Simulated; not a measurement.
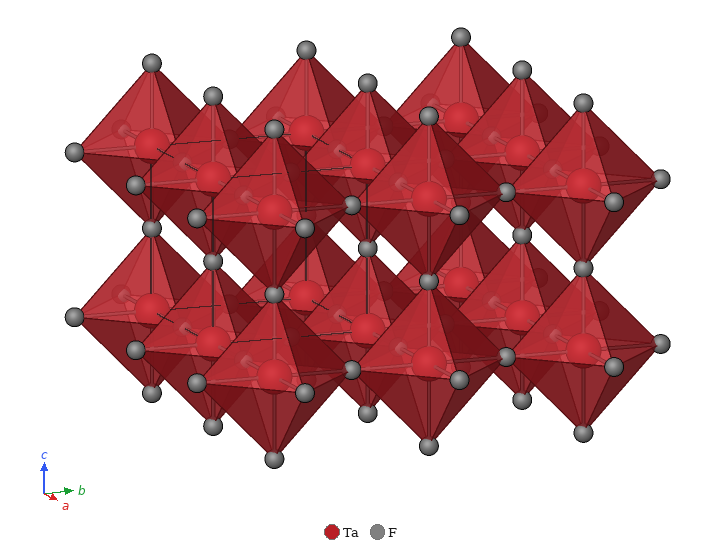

This polyhedral model is shown slightly off an axis. A block of 2×2×1 cells is shown, with one unit cell in solid outline. Some neighbours outside the box are added. Cell: a = 3.960 Å, b = 3.960 Å, c = 4.018 Å, α = 90.00°, β = 90.00°, γ = 90.00°.

Describe the crystal.

Formula: TaF3. Strictly the space group is P4/mmm (No. 123, within 0.01 Å). It is a distorted form of a primitive cubic structure, space group Pm-3m (No. 221) within 0.25 Å: ReO₃ type. Cell content 1 Ta, 3 F; Z = 1. The polyhedra are TaF6 octahedra; they share corners. The Ta atoms are each bonded to six F in an octahedral arrangement at about 2.0 Å. F is linked to two Ta in a linear arrangement at about 2.0 Å. The bonds build a three-dimensional framework.

It derives from a structure as deposited in the Crystallography Open Database. The cell was then strained or its atoms displaced on purpose. It went into a calculation with the program.

At this level of theory the run's own cell isn't at rest (compressed, at 10 GPa), so its distances can differ from those at equilibrium, the more so the softer the solid.

Time and hardware: the PBEsol single point behind this (4 atoms in its input) took 19 s of wall time on one thread of Arm Neoverse V1, with a peak memory of 0.44 GiB. Launch command: `dft run input.yaml --threads 1 --pin off --max-ram 2560MiB --backend cpu --events-out ev --progress --plain --runs-dir out`. The host was shared, so the time is rough. The program was a development build.
